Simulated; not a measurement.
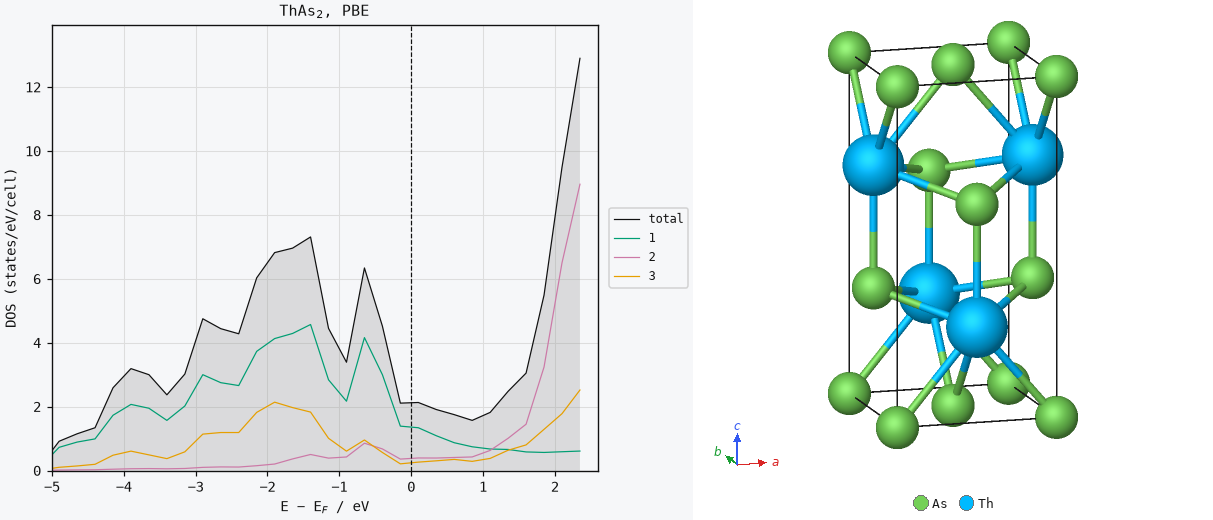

Density of states, beside the structure. Energies are counted from the Fermi level. The partial curves are projected on Löwdin-orthogonalised atomic shells.

The material is ThAs$_{2}$, space group P4/nmm, 6 atoms in the cell, a database entry, rescaled.

Computed with an electronic-structure code: DFT with PBE, PAW plane waves, no spin polarisation, 8×8×4 k mesh, Fermi-Dirac smearing of 0.1 eV.

Assign each number in the legend. The candidates: As 4p, Th 5f, Th 6d.

Answer. 1 is As 4p; 2 is Th 5f; 3 is Th 6d.

What is the density of states at the Fermi level?

Answer. It is a metal. The density of states at the Fermi level is about 2.1 per eV and cell (mean within 0.25 eV), or 0.35 per atom.

Spin-orbit coupling is left out, which matters for Th.

Cost: the run behind this (6 atoms in its input) took 52 s (wall time) on one thread (processor not recorded). The program was a development build.
